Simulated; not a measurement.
AlNi3

```xyz
12
Lattice="0.0000 -3.5191 0.0000 0.0000 0.0000 -3.5191 11.5573 0.0000 0.0000" Properties=species:S:1:pos:R:3 pbc="T T T"
Al    2.6391    0.0000    0.0000
Al    6.1582    0.0000    0.0000
Al    9.6774    0.0000    0.0000
Ni    9.6774   -1.7595   -1.7595
Ni    2.6391   -1.7595   -1.7595
Ni    6.1582   -1.7595   -1.7595
Ni    0.8796    0.0000   -1.7595
Ni    4.3987    0.0000   -1.7595
Ni    7.9178    0.0000   -1.7595
Ni    0.8796   -1.7595    0.0000
Ni    4.3987   -1.7595    0.0000
Ni    7.9178   -1.7595    0.0000
```

Space group P4mm; a cell that goes back to a database of computed crystals (as listed there, or changed since), not necessarily the ambient phase; not relaxed (largest force 1.0 eV/Å); computed pressure about −6 GPa in this cell; spin-polarised.

Computed with DFT PBEsol, scalar-relativistic, plane waves, PAW.

Predict the valence pseudo-density and electron localisation function between the atoms.

Answer. Al–Ni (2.49 Å): ρ at the midpoint is about 0.3 e/Å³; the ELF is about 0.35 at the midpoint.

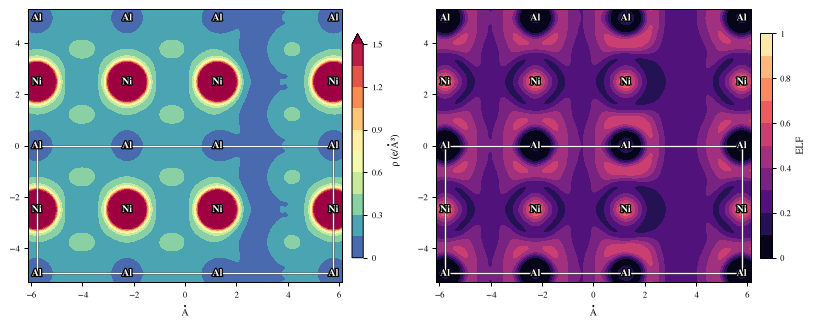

Computed valence pseudo-density and electron localisation function on the (110) plane of the conventional cell, in this order. 

In a PAW calculation such maps are meaningful between the atoms, not at the nuclei.

The PBEsol single point behind this (12 atoms in its input) took 5.6 min (wall time) on 2 threads of Arm Neoverse V2, with a peak memory of 1.8 GiB. Launch command: `dft run input.yaml --threads 2 --pin off --max-ram 5120MiB --backend cpu --events-out ev --progress --plain --runs-dir out`. The host was shared, so the time is rough. The program was a development build.
